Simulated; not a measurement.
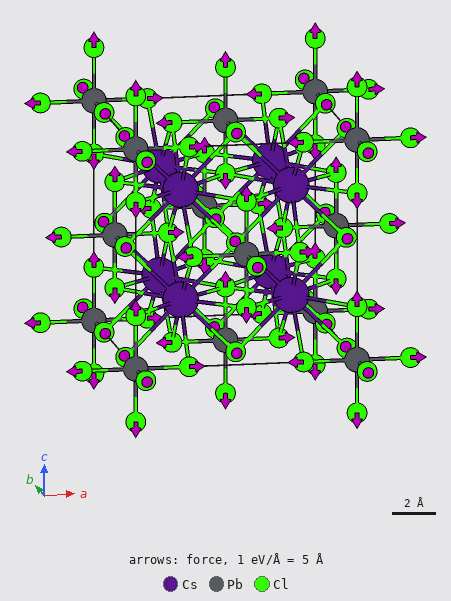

Starting geometry of solid Cs2PbCl6 (set up in Fm-3m) with the computed forces as purple arrows. Style: ball-and-stick. Shown: the conventional cell (4 times the calculation's cell), slightly off an axis. Lengths and directions refer to the drawn axes.

Method: DFT PBE, scalar-relativistic, plane waves, PAW. Set-up: plane-wave cutoff 420 eV; k-point mesh 6 × 6 × 6; occupations gaussian; smearing width 0.02 eV; no spin polarisation; cell and atoms relaxed; force threshold 0.01 eV/Å; at most 80 steps.

What follows when this structure is relaxed?

Answer. It isn't relaxed: the largest force vector, on Cl atoms, is 0.16 eV/Å. Measured relative to the changing cell, the final displacements run against the starting forces (cosine between the two patterns −1.00). After 3 accepted moves (4 points after the start) the energy has fallen by 72.4 meV per cell of the calculation. Largest force component: 0.16 eV/Å at the start, 0.00033 eV/Å at the end. The pressure goes from 1.26 to 0.01 GPa. The SCF was repeated once at an unchanged geometry on a basis and grid sized afresh for the cell, which shifted the energy by 0.7 meV per cell of the calculation at most. The largest moves relative to the cell, 0.047 Å, are those of Cl atoms. Cs and Pb stay in place. The volume changes by +8.8 %, with a = b = c 10.549 → 10.848 Å (+2.8 %). Among the contacts that change: Cl–Cs 3.731 → 3.838 Å, Cl–Pb 2.549 → 2.575 Å. The space group stays Fm-3m (No. 225).

The PBE cell relaxation behind this (9 atoms in its input) took 1.9 min of wall time on one thread of Arm Neoverse V1, with a peak memory of 0.6 GiB. The command was `dft run input.yaml --threads 1 --pin off --max-ram 2048MiB --backend cpu --events-out ev --progress --plain --runs-dir out`. The host was shared, and the program was a development build.
